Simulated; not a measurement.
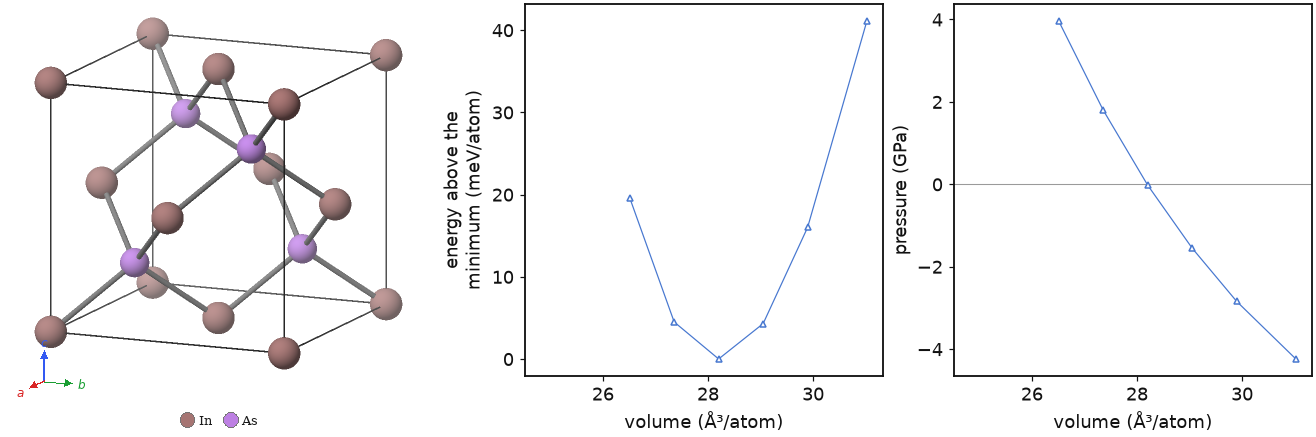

The figure shows the energy above the minimum and pressure against volume for InAs, space group F-43m (No. 216). The conventional cell is drawn beside the plot.

Cell as given: a = 4.305 Å, b = 4.305 Å, c = 4.305 Å, α = 60.00°, β = 60.00°, γ = 60.00°; 2 atoms.

Method: third-order Birch-Murnaghan fit to density functional energies at scaled volumes of the given relaxed cell, shape and atoms relaxed at each volume (as far as symmetry leaves them free); energies count from the fitted minimum; plane waves with PAW datasets, Γ-centred k mesh. Level: PBEsol, no spin polarisation.

```
       setting     value
   wave cutoff    420 eV
        k mesh  12×12×12
   occupations  Gaussian
smearing width    0.1 eV
```

The points at volume 24.818 Å³/atom and 25.664 Å³/atom are left out of the plot. What values does the calculation give there?

```tsv
volume (Å³/atom)	energy above the minimum (meV/atom)	pressure (GPa)
24.818	89.3	9.57
25.664	47.1	6.52
```

Limits of the calculation: a crossing between the sampled k points may be missed; the gap is small or closes, and spin-orbit coupling could change it.

Wall-clock times with 2 atoms in the input, where recorded: PBEsol single point (7 runs), 4.3 to 7.6 s each; PBEsol cell relaxation, 25 s. They ran on one thread of Arm Neoverse V1 or Arm Neoverse V2. Each time covers all that its run computed. The hosts were shared with other jobs. The program was a development build.
